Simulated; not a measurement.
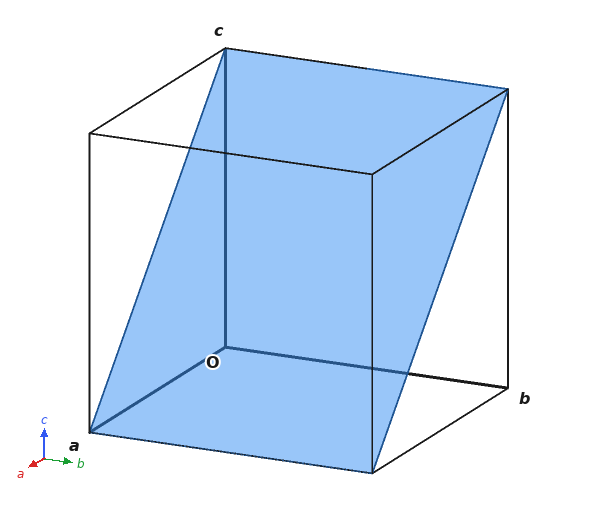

Crystal: Na2S, a calculation's input that goes back to an entry of the Crystallography Open Database (an earlier step may have relaxed or displaced it). Every member of one family of equally spaced planes, hx + ky + lz = a whole number, that cuts the unit cell is shaded (one member passes through the origin O, touching the cell only at an edge or corner). All values are computed from the atomic coordinates in the standard setting (tolerance 0.002 Å).

a = 6.526 Å, b = 6.526 Å, c = 6.526 Å, α = 90.00°, β = 90.00°, γ = 90.00°.

**What are the Miller indices?**

(1 0 1); the opposite sign names the same planes. The member next to the origin meets the axes a at 1, b never, c at 1.

**What is the spacing?**

d = 4.615 Å.

The PBE single point behind this (18 atoms in its input) needed 3.8 s of wall time on 4 threads (processor not recorded). The program was a development build.
